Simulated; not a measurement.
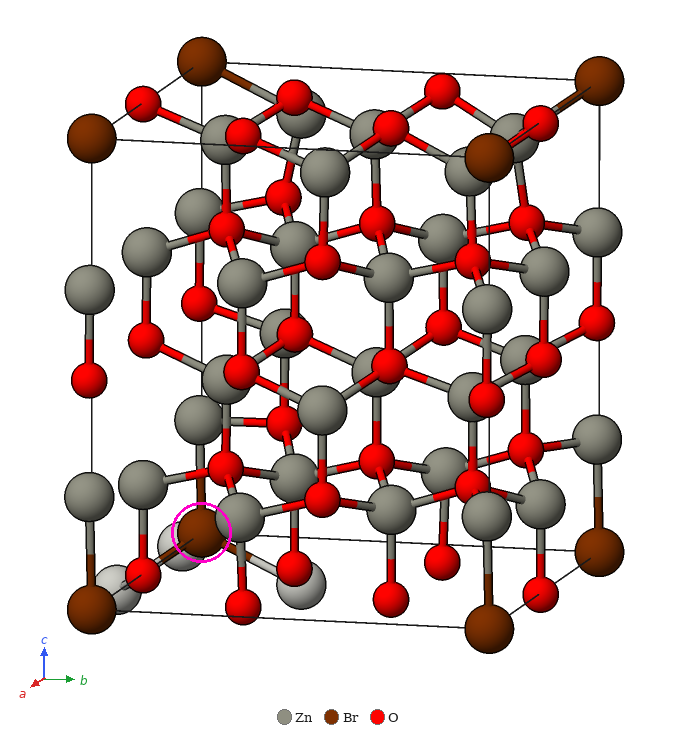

The figure gives a ball-and-stick picture of the atoms, viewed slightly off an axis. One cell (the run's own, in a reduced setting) is framed, with atoms on its boundary repeated. The neighbours of the ringed atom that lie outside the box are added in fainter colours.

The composition is Zn24BrO23.

> Which atoms are bonded to O?

Each O has four Zn in a distorted tetrahedral arrangement.

> What is the environment of the ringed atom?

It is the only bromine atom in the cell, bonded to four Zn in a tetrahedral arrangement.

> What is the topology of the bonding, in broad terms?

The bonds build a three-dimensional framework.

Its origin is a measured structure from the Crystallography Open Database, repeated into a supercell with a point defect put in. The atoms were relaxed in a fixed cell with DFT, PBE, plane-wave PAW, scalar-relativistic.

At this level of theory the run's own cell isn't at rest (compressed, at 9 GPa), so its distances can differ from those at equilibrium, the more so the softer the solid.

Cost: a run of the calculation behind this (48 atoms in its input) took 5.1 min of wall time on 4 threads of Arm Neoverse V1, with a peak memory of 3.8 GiB. The host was shared with other jobs. The program was a development build.
